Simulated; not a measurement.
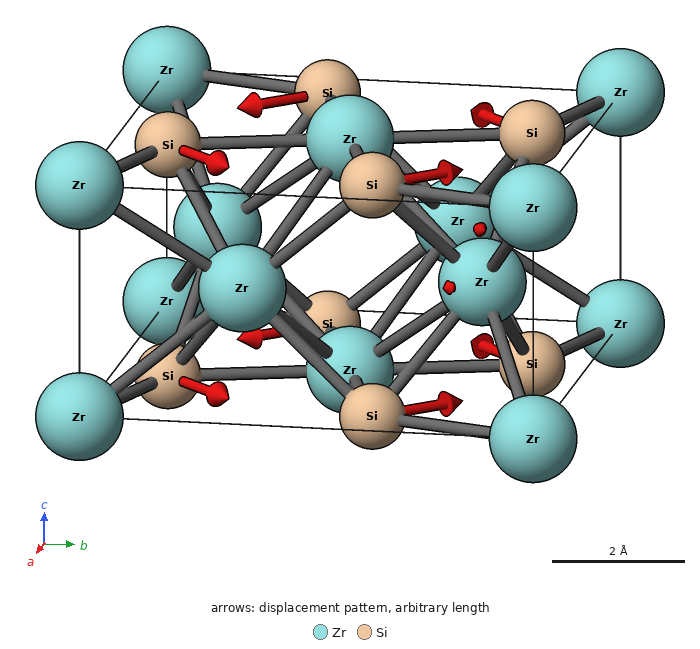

One vibrational mode of crystalline Zr$_{3}$Si$_{2}$ at the zone centre. Displacements are drawn as red arrows; their common scale and sign are arbitrary. The picture is a ball-and-stick view of the cell of the calculation, seen slightly off an axis.

All numbers below come from an electronic-structure code, DFT LDA, scalar-relativistic, plane waves, PAW. Set-up: plane-wave cutoff 420 eV; k-point mesh 6 × 6 × 10; occupations fermi dirac; smearing width 0.15 eV; no spin polarisation.

The frequencies depend somewhat on the k-mesh and the smearing.

Give the symmetry, activity and frequency of this mode.

Answer. This is the A₁g mode at 401 cm⁻¹, optical level 18 of 19, counted from below (close levels taken together), Raman-active by symmetry. The Zr (2a) atoms stay at rest; atoms of one kind move against one another, with no net shift of any sublattice; it stretches short Si–Si bonds (2.43 Å); the kinetic energy is shared as Si 93 %, Zr 7 %.

Timing: the LDA phonon run behind this took 3.4 min on 4 threads of virtual AMD Turin (Zen 5), with a peak memory of 4.2 GiB. The host was shared with other jobs. The program was a development build.
